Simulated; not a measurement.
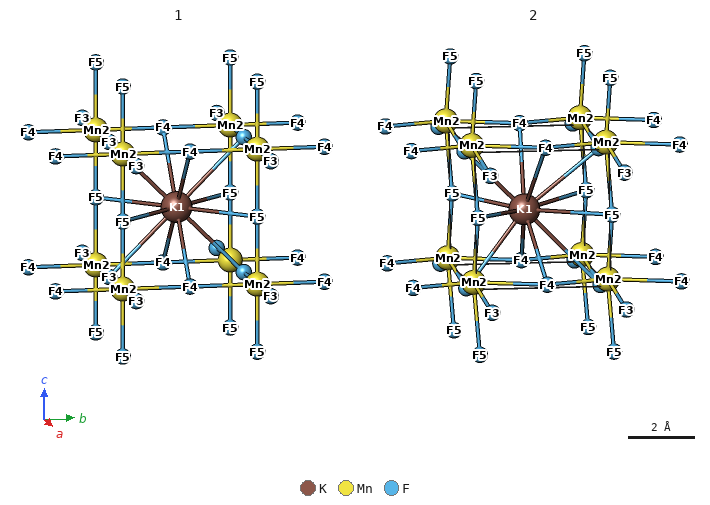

Two geometries of solid KMnF$_{3}$ (built on the KMnF3-type type): one is the relaxed structure, the other was perturbed away from it. The picture is a ball-and-stick view of the cell of the calculation, seen slightly off an axis.

Theory: DFT r2SCAN, scalar-relativistic, plane waves, PAW. Set-up: plane-wave cutoff 500 eV; k-point mesh 6 × 6 × 6; occupations gaussian; smearing width 0.05 eV; collinear spin.

Which is the distorted one, and what does the distortion cost?

Answer. Structure 2 is the perturbed one. The cell is strained by +2.3 % along [−1 2 −3], +1.0 % roughly along [3 −1 −1], −1.3 % along [1 2 1] (volume +1.9 %) and atoms are displaced by up to 0.35 Å (root mean square over those that move 0.24 Å) relative to the cell: F3 0.35 Å roughly along [1 0 −2], K1 0.19 Å along [−1 −2 −1], Mn2 0.28 Å along [−3 −1 3]. No relaxation follows. Some distances before and after: F–Mn 2.093 → 1.824 to 2.514 Å, F–K 2.960 → 2.712 to 3.345 Å. The space group (tolerance 0.01 Å) goes from Pm-3m (No. 221) to P1 (No. 1). It costs 130 meV per atom. Pressure: 0.0 GPa before, 2.8 GPa after. The principal stresses (compression positive) are 9.0 GPa roughly along [3 0 1], 1.1 GPa along [0 3 1], −1.8 GPa along [−1 −1 3]. The largest forces, 2.9 eV/Å, act on Mn2 and F3; on F3 it points along −a. The forces point partly back along the displacements (cosine −0.52). The absolute magnetisation stays at 5.01 μB per cell.

Time and hardware: of two timed runs behind this (r2SCAN single point; inputs of 5 atoms), the shorter took 6.6 s of wall time and the longer 45 s, on 4 threads of Arm Neoverse V2. Launch command: `dft run input.yaml --threads 4 --pin off --max-ram 7168MiB --backend cpu --events-out ev --progress --plain --runs-dir out`. The hosts were shared, so the times are rough. The program was a development build.
